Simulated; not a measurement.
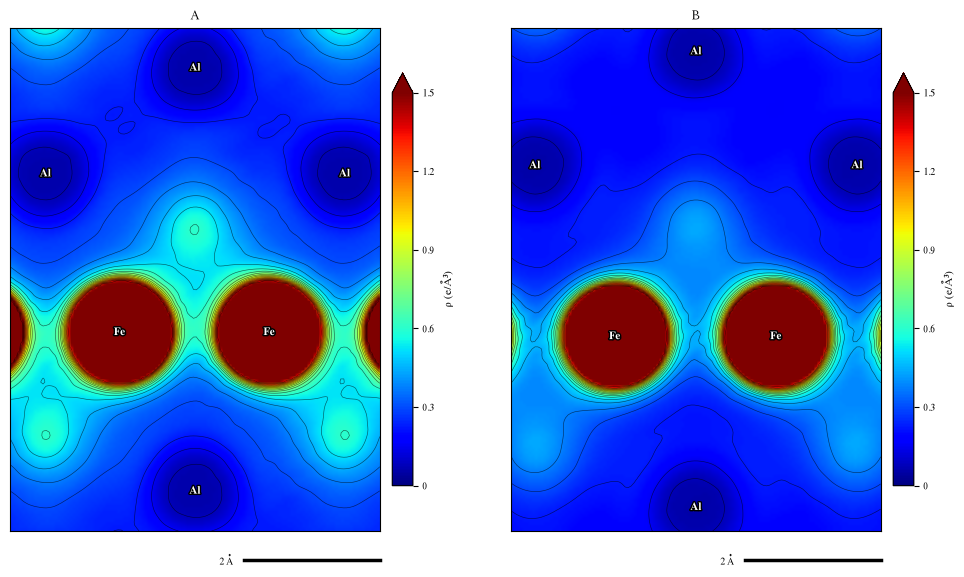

AlFe₂. The valence electron density of two cells that differ in size, on the (11̄0) plane of each (indices in the axes of the calculation cell), at one length scale and on one colour scale; one has 10.0 and the other 12.5 Å³ an atom.

All numbers below come from DFT PBEsol, scalar-relativistic, plane waves, PAW.

The larger cell:

```xyz
6
Lattice="0.0000 3.3513 3.3513 3.3513 0.0000 3.3513 3.3513 3.3513 0.0000" Properties=species:S:1:pos:R:3 pbc="T T T"
Al    1.6757    1.6757    1.6757
Al    0.0000    0.0000    0.0000
Fe    2.5135    4.1891    2.5135
Fe    2.5135    2.5135    4.1891
Fe    4.1891    2.5135    2.5135
Fe    4.1891    4.1891    4.1891
```

The smaller cell: a = 4.400 Å, b = 4.400 Å, c = 4.400 Å, α = 60.00°, β = 60.00°, γ = 60.00°.

Which panel shows the smaller cell, and what does the compression change?

Panel A is the smaller cell, by 20 % in volume. From the larger cell to the smaller, the shortest Al–Al contact goes from 2.90 to 2.69 Å, and the density at its midpoint from 0.17 to 0.23 e/Å³; Al–Fe goes from 2.78 to 2.58 Å, and the density at its midpoint from 0.23 to 0.31 e/Å³; Fe–Fe goes from 2.37 to 2.20 Å, and the density at its midpoint from 0.44 to 0.61 e/Å³; the pressure goes from −7 to 42 GPa; the largest moment (Fe) goes from 1.8 to 1.0 μB.

Two timed runs behind this (PBEsol single point; inputs of 6 atoms) needed 14 s of wall time each, on one thread of Intel Xeon 6975P-C (Granite Rapids). Launch command: `dft run input.yaml --threads 1 --pin off --max-ram 2560MiB --backend cpu --events-out ev --progress --plain --runs-dir out`. The hosts were shared with other jobs. The program was a development build.
